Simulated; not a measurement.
Structure data:

```
CELL_PARAMETERS angstrom
4.14359 0.00000 0.00000
0.00000 4.14359 0.00000
0.00000 0.00000 4.14359
ATOMIC_POSITIONS crystal
Ge 0.00000 0.00000 0.00000
Ge 0.00000 0.50000 0.50000
Ge 0.50000 0.00000 0.50000
Ge 0.50000 0.50000 0.00000
```

**Work out the structure from the coordinates.**

The element is germanium. The structure has Fm-3m (No. 225) symmetry and a face-centred cubic lattice. It adopts the structure known as face-centred cubic (Cu type). The cell holds four atoms. The neighbours of Ge are twelve Ge in a cuboctahedral arrangement at 2.93 Å. The bonds build a three-dimensional framework.

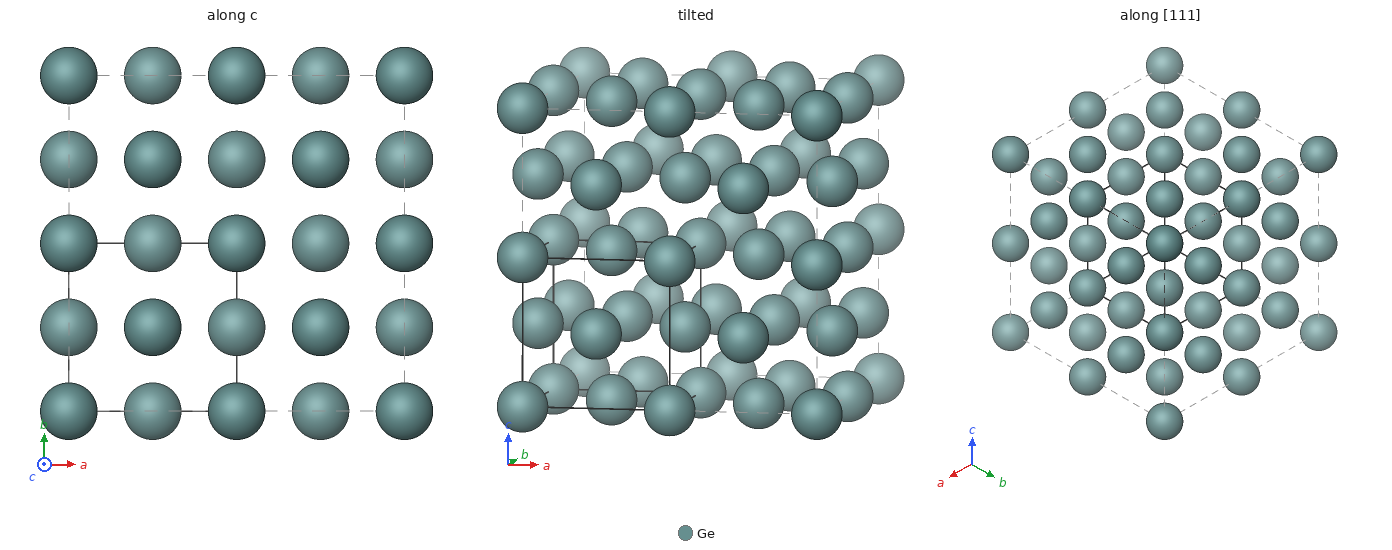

Structure drawing (spheres-only), viewed along the c axis, slightly off an axis and along [111]. The drawing covers 2×2×2 cells, and the solid lines enclose one conventional unit cell.

It goes back to a structure listed in the Materials Project. The cell was then strained or its atoms displaced on purpose. It went into a calculation with the program.

At this level of theory the cell isn't at rest (compressed, at 7 GPa), so its distances can differ from those at equilibrium, the more so the softer the solid.

Cost: the PBE single point behind this needed 4.6 s (wall time) on one thread (processor not recorded). Launch command: `dft run input.yaml --threads 1 --pin off --max-ram 1331MiB --backend cpu --events-out ev --progress --plain --runs-dir out`. The program was a development build.
